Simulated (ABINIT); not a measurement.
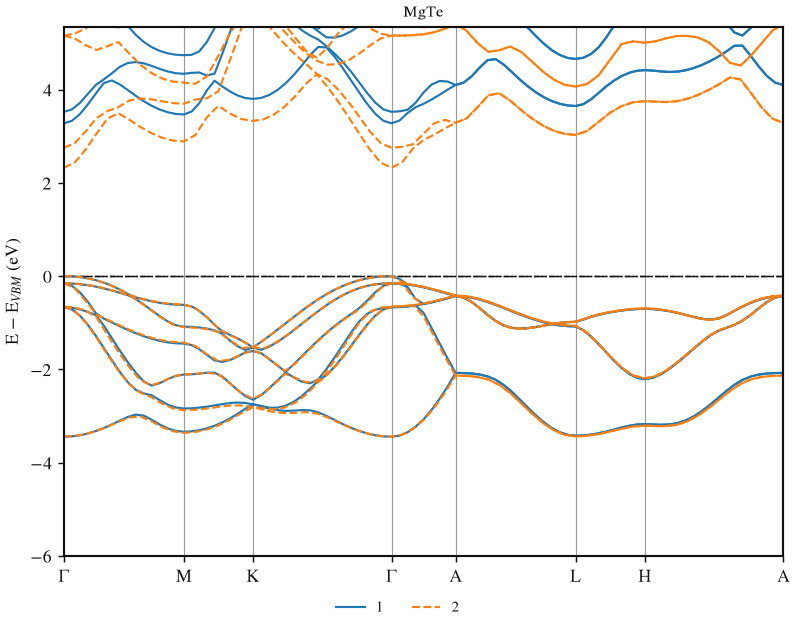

Band structures of wurtzite MgTe, space group P6_3mc, 4 atoms in the cell (a = 4.520 Å, c = 7.330 Å (hexagonal axes)), by two methods on the same cell. Each is counted from its own valence-band top.

Which curve is which? The methods: r2SCAN, LDA.

Answer. 1 is r2SCAN; 2 is LDA. r2SCAN gives a gap of 3.27 eV along the path and LDA gives a gap of 2.32 eV along the path.

Settings. r2SCAN: JTH PAW PBE v2.0, no spin polarisation, no spin-orbit coupling, 7×7×4 k mesh, 626 eV cutoff, Fermi-Dirac smearing of 0.05 eV (ABINIT). LDA: JTH PAW LDA v2.0, no spin polarisation, no spin-orbit coupling, 7×7×4 k mesh, 517 eV cutoff, Fermi-Dirac smearing of 0.05 eV (ABINIT).

Bands are joined in order of energy. Spin-orbit coupling is left out, which matters for Te. LDA, GGA and most meta-GGA functionals understate gaps. r2SCAN: the PAW data sets were made with another functional.

Wall times with 4 atoms in the input: LDA band structure, 2.8 min on one thread of Arm Neoverse V1; r2SCAN band structure, 12 min on one thread of Arm Neoverse V2. Launch command: `abinit run.abi > log 2>&1`. Each time covers all that its run computed. The hosts were shared with other jobs, which can slow a run.
